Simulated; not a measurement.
SnO2: several calculations on one system

Part 1: Relaxation

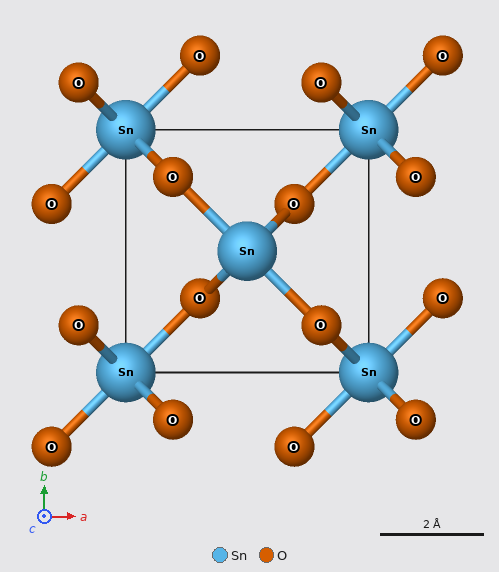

Starting structure of crystalline SnO$_{2}$ (set up in P4_2/mnm) (coarse preliminary run). A ball-and-stick model of the cell of the calculation, seen along the c axis.

Computed with DFT PBE, scalar-relativistic, plane waves, PAW.

Input
```yaml
crystal:
  lattice:
    - [4.73735, 0.0, 0.0]
    - [0.0, 4.73735, 0.0]
    - [0.0, 0.0, 3.1864]
  atoms:
    - { symbol: Sn, position: [0.0, 0.0, 0.0] }
    - { symbol: Sn, position: [0.5, 0.5, 0.5] }
    - { symbol: O, position: [0.30562, 0.30562, 0.0] }
    - { symbol: O, position: [0.19438, 0.80562, 0.5] }
    - { symbol: O, position: [0.69438, 0.69438, 0.0] }
    - { symbol: O, position: [0.80562, 0.19438, 0.5] }
basis:
  ecutwfc: 420
kpoints:
  mp_grid: { grid: [4, 4, 6] }
hamiltonian:
  xc: pbe
scf:
  occupations: { method: gaussian, width: 0.1 }
output:
  forces: true
  stress: true
  eigenvalues: true
relax:
  adjacent_minimum: "off"
  f_tol: 0.05
  max_steps: 80
  cell: { stress_tol: 0.5 }
```

Command:
```bash
dft run input.yaml --threads 1 --pin off --max-ram 2560MiB --backend cpu --events-out ev --progress --plain --runs-dir out
```

**What does the optimiser find from here?**

After 3 accepted moves (5 points after the start) the energy has fallen by 0.124 eV per cell of the calculation. Largest force component: 0.025 eV/Å at the start, 0.018 eV/Å at the end. The pressure goes from 10.80 to 0.19 GPa. The SCF was repeated twice at an unchanged geometry on a basis and grid sized afresh for the cell, which shifted the energy by 24.2 meV per cell of the calculation at most. The largest moves relative to the cell, 0.008 Å, are those of O3, O4, O5 and O6. O3 goes along [1 1 0]. Sn stays in place. The volume changes by +5.4 %, with a = b 4.737 → 4.826 Å (+1.9 %), c 3.186 → 3.237 Å (+1.6 %). Some distances before and after: Sn1–O3 2.048 → 2.093 Å, Sn1–O4 2.058 → 2.088 Å. The space group stays P4_2/mnm (No. 136). The run took 22 s on 1 thread of Arm Neoverse V1, on a shared host, peak memory 0.35 GiB.

The end point in the same view:

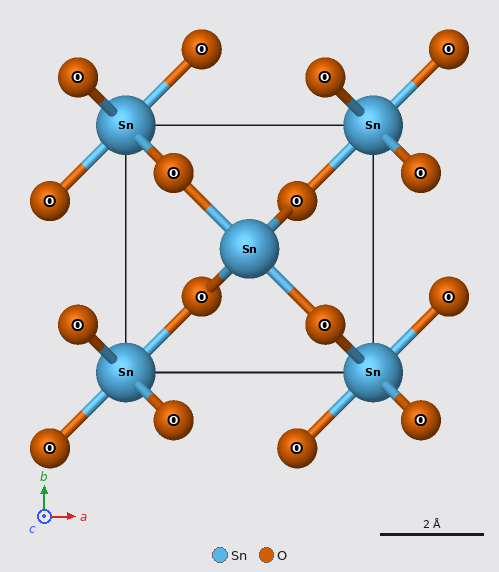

Part 2: Scan

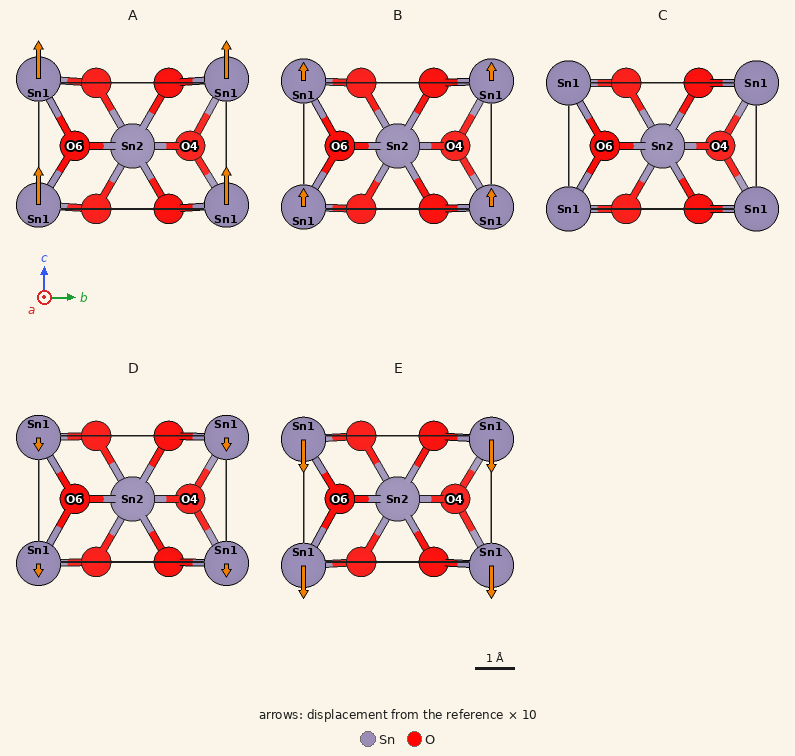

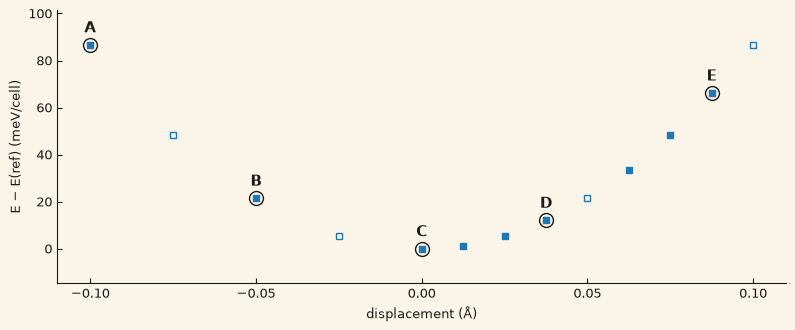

A scan of solid SnO2 (P4_2/mnm): a Sn atom (one in each cell of 6 atoms) is moved towards the nearest copy of atom 1 (Sn) at 3.238 Å, all else fixed. The lettered frames are marked on the plot. Hollow markers are points alike by symmetry, not computed again. Style: ball-and-stick. Shown: the cell of the calculation, along the a axis. Orange arrows: displacements from the reference.

Level of theory: DFT PBE, scalar-relativistic, plane waves, PAW. (plane-wave cutoff 420 eV; k-point mesh 6 × 6 × 8; occupations gaussian; smearing width 0.05 eV; no spin polarisation). Energies (free energies at the smearing named) are counted from the relaxed crystal.

Read off the main features of the energy profile.

The lowest computed point lies at the displacement 0.00 Å (0.0 meV/cell). The end points stand at 86.7 meV/cell (−0.10 Å) and 86.7 meV/cell (0.10 Å). A fit over the points gives a curvature at zero of about 17 eV/Å². The well is symmetric. At the highest point the shortest interatomic distance is 2.01 Å, against 2.09 Å in the reference. The distortion takes the space group from P4_2/mnm to Cmm2.

The computed points:

```csv
displacement (Å),E − E(ref) (meV/cell)
−0.1000,86.7
−0.0750,48.5
−0.0500,21.5
−0.0250,5.4
0.0000,0.0
0.0125,1.3
0.0250,5.4
0.0375,12.1
0.0500,21.5
0.0625,33.6
0.0750,48.5
0.0875,66.2
0.1000,86.7
```

Points that are alike by symmetry were computed once.

Part 3: Scan

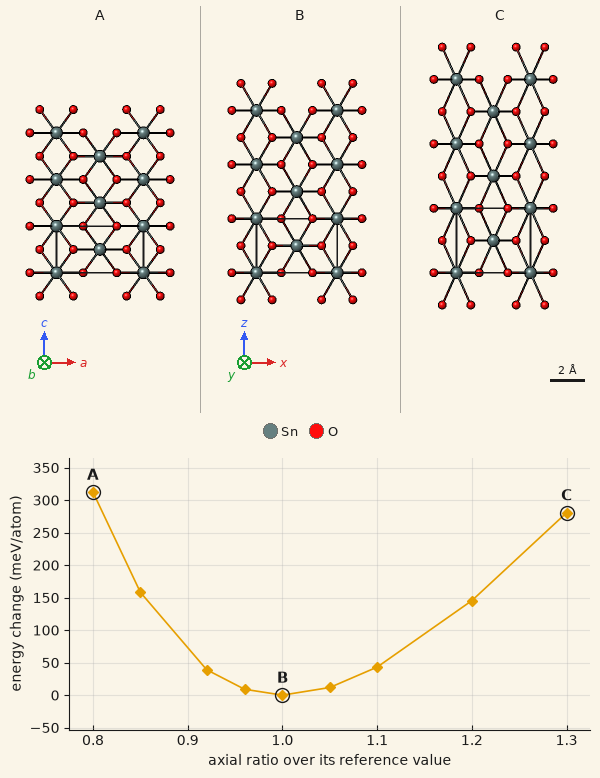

Energy scan for crystalline SnO$_{2}$ (P4_2/mnm), in which the ratio of the cell's length along z to its lengths across, counted as 1 for the reference, is changed at fixed volume (a c/a path), with the atoms kept at their fractional coordinates. x, y and z are the Cartesian axes of the input. The lettered frames are marked on the plot. Style: ball-and-stick. Shown: the cell of the calculation, repeated 1 × 2 × 3 with one cell outlined, along the b axis.

Computed with DFT PBE, scalar-relativistic, plane waves, PAW. Settings: plane-wave cutoff 420 eV; k-point mesh 6 × 6 × 10; occupations gaussian; smearing width 0.05 eV; no spin polarisation. Energies (free energies at the smearing named) are counted from the relaxed crystal.

Q: Describe the profile.

A: The lowest computed point lies at the relative ratio 1.00 (0 meV/atom). At the ends of the scan the energy is 312 meV/atom (0.80) and 281 meV/atom (1.30). The distortion keeps the space group P4_2/mnm. At the relative ratio 1.30 the cell of the drawing goes a 4.828 → 4.423 Å, b 4.828 → 4.423 Å, c 3.238 → 3.857 Å.
